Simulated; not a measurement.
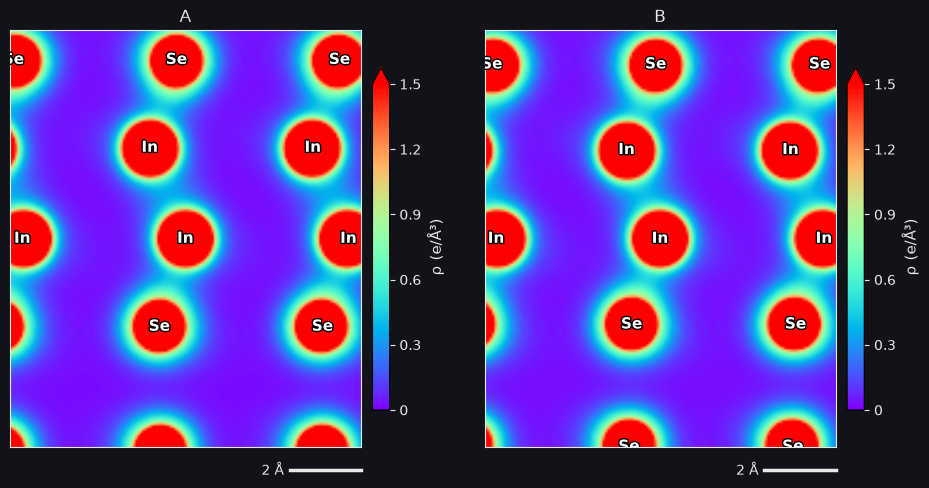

InSe. The valence charge density (pseudo) of two cells that differ in size and shape, on the (11̄0) plane of each (indices in the axes of the calculation cell), at one length scale and on one colour scale: A has 25.8 Å³ an atom and B 24.5.

Theory: DFT, PBE, PAW with the program's default frozen-core files, scalar-relativistic.

The larger cell:

```xyz
4
Lattice="5.8679 -2.0550 0.0000 5.8679 2.0550 0.0000 -1.5994 0.0000 4.2804" Properties=species:S:1:pos:R:3 pbc="T T T"
In   10.3665    0.0000    0.0214
In   -0.2301    0.0000    4.2590
Se    6.7188    0.0000    2.7480
Se    3.4176    0.0000    1.5324
```

The smaller cell: a = 6.031 Å, b = 6.031 Å, c = 4.594 Å, α = 108.59°, β = 108.59°, γ = 38.60°.

What changes from the larger cell to the smaller?

Answer. From the larger cell to the smaller, In–In goes from 2.74 to 2.66 Å, and the density at its midpoint from 0.36 to 0.41 e/Å³; In–Se goes from 2.57 to 2.53 Å, and the density at its midpoint from 0.46 to 0.49 e/Å³; the pressure goes from 3.5 to 8 GPa; the Kohn–Sham gap goes from 0.94 eV to 1.2 eV.

Two timed runs behind this (inputs of 4 atoms) took 11 s of wall time each, on one thread of Intel Xeon 6975P-C (Granite Rapids). Launch command: `dft run input.yaml --threads 1 --pin off --max-ram 4096MiB --backend cpu --events-out ev --progress --plain --runs-dir out`. The hosts were shared, so the times are rough. The program was a development build.
